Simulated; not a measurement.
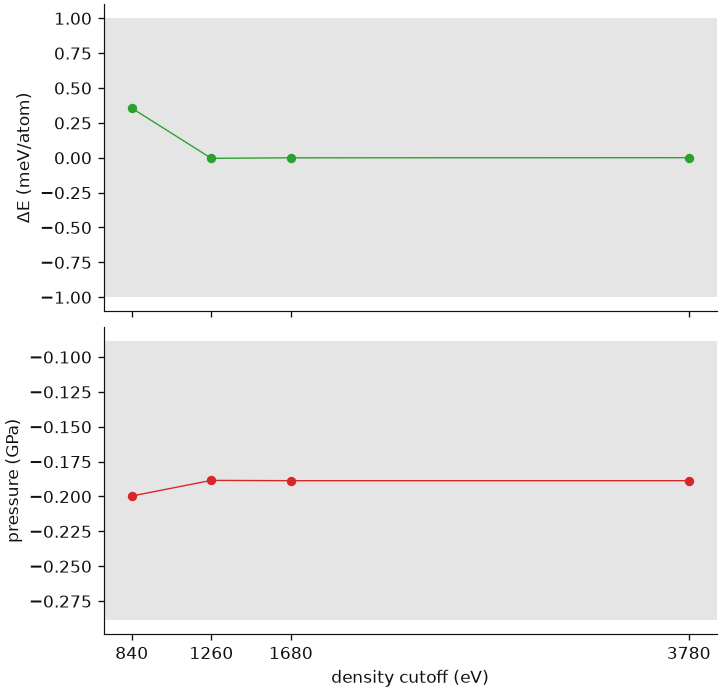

One cell, run at 4 values of the density cutoff.
- system: CdTe (P3_121, 6 atoms in the cell)
- method: unnamed code, DFT PBE, scalar-relativistic, plane waves, PAW; cutoff 420 eV, 12×12×4 k-mesh, Gaussian smearing of 0.1 eV
ΔE is the free energy less its value at the largest setting, 3780 eV.
Dashed lines or grey bands mark the tolerance: 1 meV/atom and 0.1 GPa.

Q: From which setting is the free energy converged to 1 meV/atom?

A: The free energy is within 1 meV/atom of the largest setting's value at every setting shown, 840 eV included. The largest deviation is 0.4 meV/atom.

Q: How does the pressure behave (tolerance 0.1 GPa)?

A: The pressure is within 0.1 GPa of the largest setting's value at every setting shown, 840 eV included. The largest deviation is 0.01 GPa.

Cost: 4 timed runs behind this (PBE single point; inputs of 6 atoms) took 55 to 78 s of wall time each, on one thread of Intel Xeon Platinum 8259CL (Skylake/Cascade Lake). The hosts were shared, and the program was a development build.
